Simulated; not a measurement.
Take the following structure.

```cif
data_structure
_symmetry_space_group_name_H-M 'P 1'
_symmetry_Int_Tables_number 1
_cell_length_a 5.0165
_cell_length_b 5.0165
_cell_length_c 5.0165
_cell_angle_alpha 90.000
_cell_angle_beta 90.000
_cell_angle_gamma 90.000
_cell_volume 126.24
loop_
_atom_site_label
_atom_site_type_symbol
_atom_site_fract_x
_atom_site_fract_y
_atom_site_fract_z
_atom_site_occupancy
Ag1 Ag 0.00000 0.00000 0.00000 1
F1 F 0.50000 0.00000 0.00000 1
Ag2 Ag 0.00000 0.50000 0.50000 1
F2 F 0.50000 0.50000 0.50000 1
Ag3 Ag 0.50000 0.00000 0.50000 1
F3 F 0.00000 0.00000 0.50000 1
Ag4 Ag 0.50000 0.50000 0.00000 1
F4 F 0.00000 0.50000 0.00000 1
```

Question: Interpret the file: composition, symmetry and coordination.

Answer: This is AgF. The space group is Fm-3m (No. 225); the lattice is face-centred cubic. Type of structure: rock salt (NaCl type). Content of the cell: 4 Ag, 4 F (Z = 4). The polyhedra are AgF6 octahedra; they share corners and edges. Each Ag has six F in an octahedral arrangement at 2.51 Å. The neighbours of F are six Ag in an octahedral arrangement at 2.51 Å. The bonds build a three-dimensional framework.

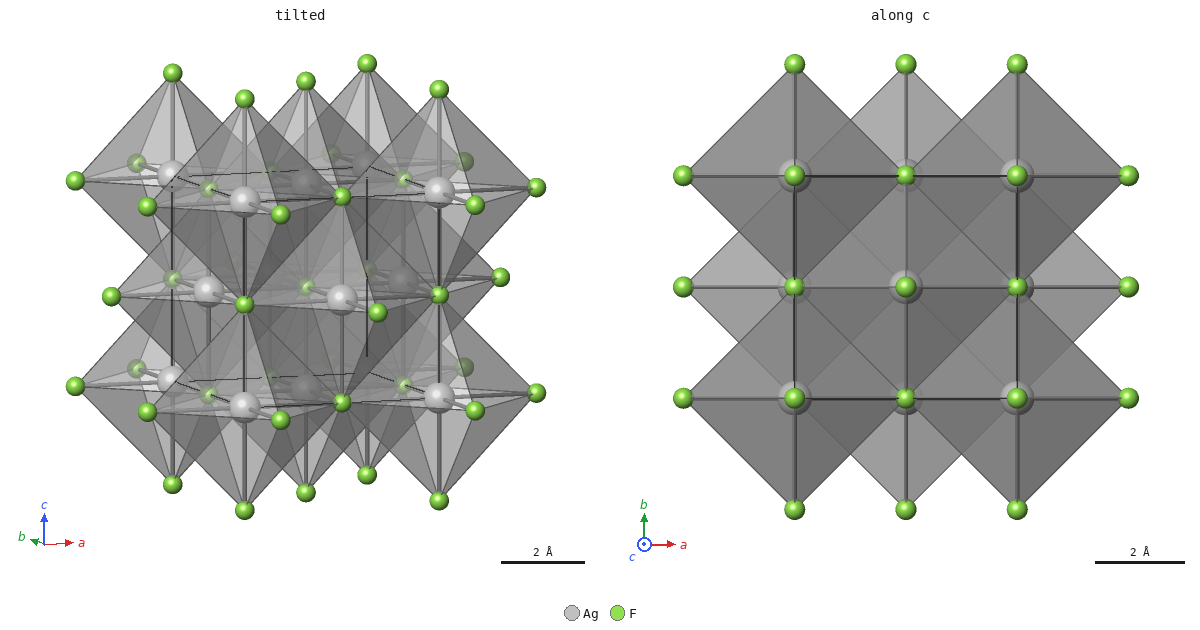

This polyhedral model is shown slightly off an axis and along the c axis. Lines trace the edges of the conventional unit cell. A few atoms beyond the faces are included.

The structure was taken from a structure as deposited in the Crystallography Open Database. The cell was then strained or its atoms displaced on purpose. It was run through an electronic-structure code as a DFT input.

Cost: the run behind this (2 atoms in its input) needed 10 s of wall time on one thread of Intel Xeon Platinum 8259CL (Skylake/Cascade Lake). Launch command: `dft run input.yaml --threads 1 --pin off --max-ram 2048MiB --backend cpu --events-out ev --progress --plain --runs-dir out`. The host was shared, and the program was a development build.
